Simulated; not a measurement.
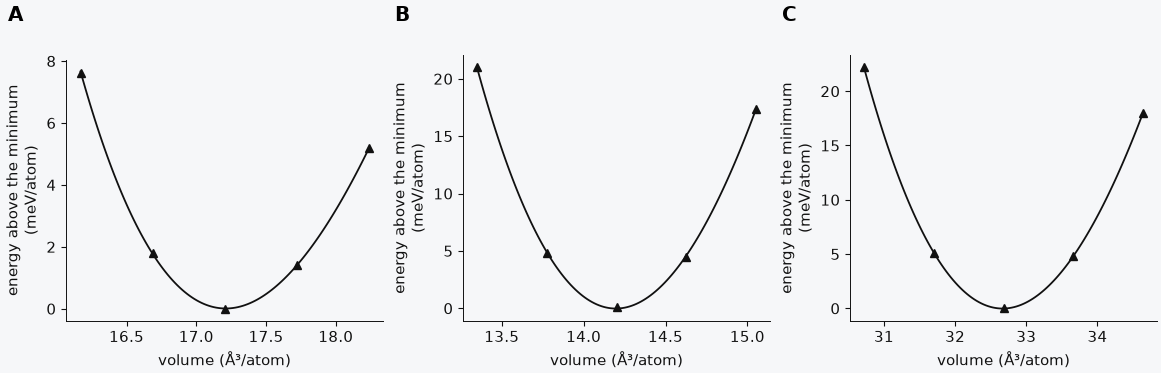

Each panel shows the energy above the minimum against volume for one of these solids: BiTe, Fm-3m (No. 225); P, Pm-3m (No. 221); SnO, P4/nmm (No. 129).

Computed with an electronic-structure code: third-order Birch-Murnaghan fit to density functional energies at scaled volumes of the given relaxed cell, shape and atoms relaxed at each volume (as far as symmetry leaves them free); energies count from the fitted minimum; plane waves with PAW datasets, Γ-centred k mesh. Level: PBEsol, no spin polarisation.

Q: Match the panels to the solids.

A: A is SnO (energy above the minimum from 0.0 meV/atom to 7.6 meV/atom, V0 17.21 Å³/atom, B0 32.3 GPa); B is P (energy above the minimum from 0.1 meV/atom to 21.0 meV/atom, V0 14.2 Å³/atom, B0 119 GPa); C is BiTe (energy above the minimum from 0.0 meV/atom to 22.2 meV/atom, V0 32.67 Å³/atom, B0 54.3 GPa).

For P, limits of the calculation: lies under the reference phase in this functional.

For SnO, limits of the calculation: a crossing between the sampled k points may be missed; pressure derivative unusual.

Timing: 15 of the runs behind this needed 2.4 s to 2.6 min of wall time each (median 5.9 s), on 1 to 2 threads of various Arm Neoverse and Intel Xeon processors. The hosts were shared, so the times are rough. The program was a development build.
